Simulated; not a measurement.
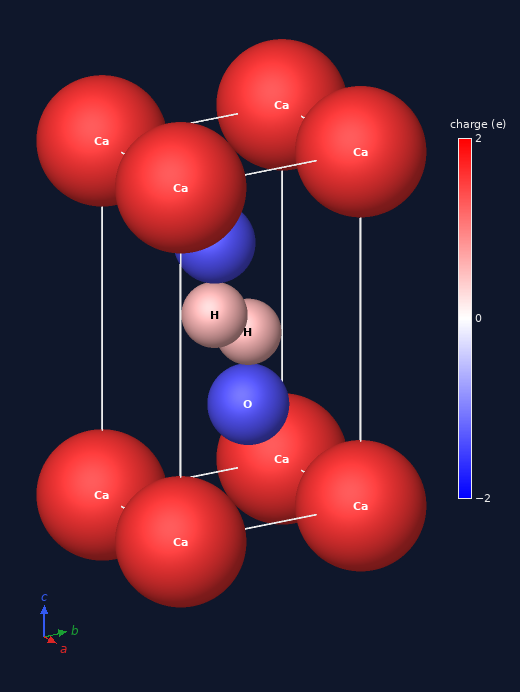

Drawn in the spheres-only manner and seen slightly off an axis. The lines enclose the simulation cell; boundary atoms appear with their images. The atoms of this CaH2O2 cell are coloured by their Bader charge.

Run with DFT, PAW plane waves, PBEsol and these settings: a kinetic-energy cutoff of 420 eV, the zone sampled with 8×8×5 points, Fermi-Dirac smearing of 0.013 eV, no spin polarisation.

> Summarise the charge transfer.

Most positive: Ca; most negative: O. Charges: about Ca +1.6 e; H +0.5 e; O -1.3 e.

Origin: a measured structure from the Crystallography Open Database, scaled to 96.6 % of the listed volume; unrelaxed. An electronic-structure calculation with the program was run on it.

Run time: the run behind this (5 atoms in its input) took 46 s on one thread (processor not recorded). The program was a development build.
